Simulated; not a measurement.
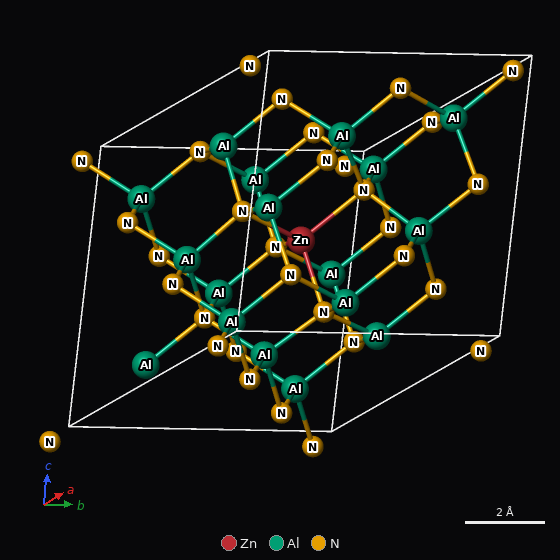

This ball-and-stick model is shown from a general direction. Thin lines show the supercell, with boundary atoms drawn in all their periodic places. The host is AlN, in a cell of 36 sites, and the cell carries a charge of -1.

**Which defect is modelled here, and what are its neighbours?**

Zinc on an aluminium site (a substitutional impurity). It is bonded to four N in a tetrahedral arrangement at about 2.0 Å.

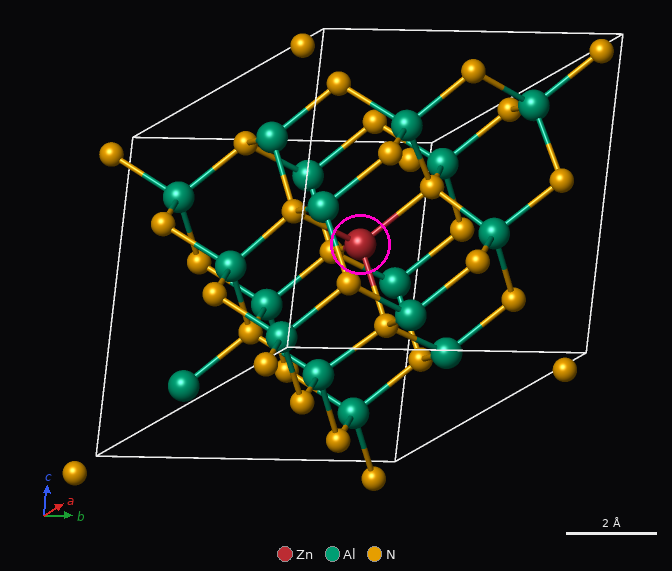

The same cell with a ring at the defect's site.

The atoms were relaxed in the host's cell with the program, DFT PBE, scalar-relativistic, plane waves, PAW.

Cost: the PBE relaxation behind this (36 atoms in its input) took 8.7 s of wall time on 8 threads of Arm Neoverse V2, with a peak memory of 0.77 GiB. The machine was shared, and the program was a development build.
